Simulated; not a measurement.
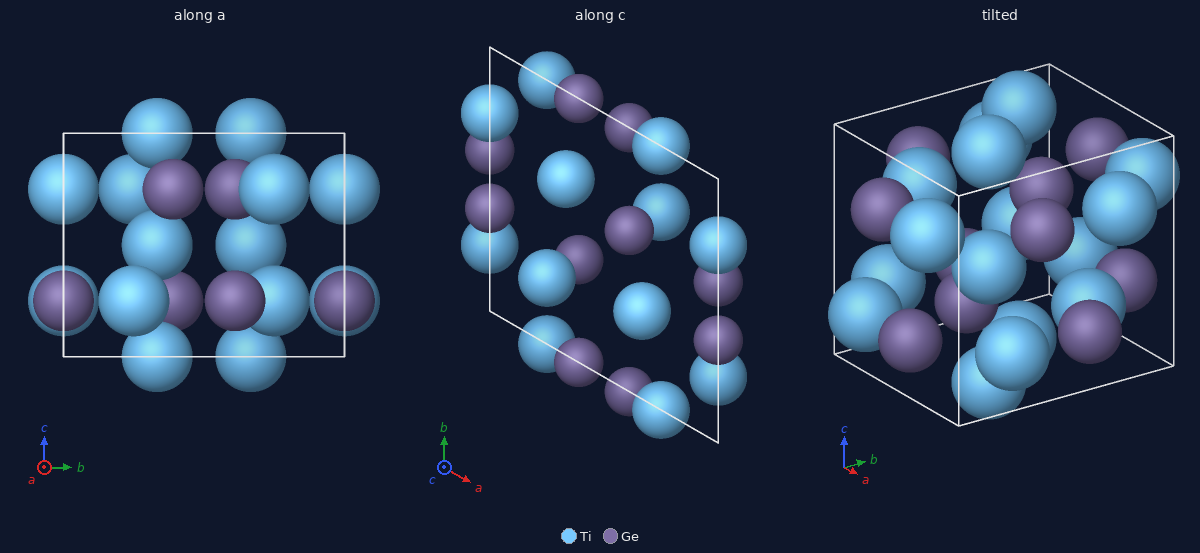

Structure drawing (spheres-only), viewed along the a axis, along the c axis and slightly off an axis. The conventional unit cell is outlined; an atom on or near a face, edge or corner is repeated at each equivalent position.

Unit-cell dimensions: a = 7.58 Å, b = 7.58 Å, c = 5.22 Å, α = 90.00°, β = 90.00°, γ = 120.00°.

> Read off the composition.

Ti5Ge3. The cell holds 10 Ti, 6 Ge, counting shared atoms by their share.

> Determine the space group.

P6_3/mcm (No. 193), with Ti on 4d, Ti on 6g and Ge on 6g.

Its origin is a structure as deposited in the Crystallography Open Database. The picture shows the end point of a geometry optimisation with DFT PBE, scalar-relativistic, plane waves, PAW.

The PBE cell relaxation behind this (16 atoms in its input) took 3 min of wall time on one thread of Intel Xeon 6975P-C (Granite Rapids), with a peak memory of 1.1 GiB. The host was shared, and the program was a development build.
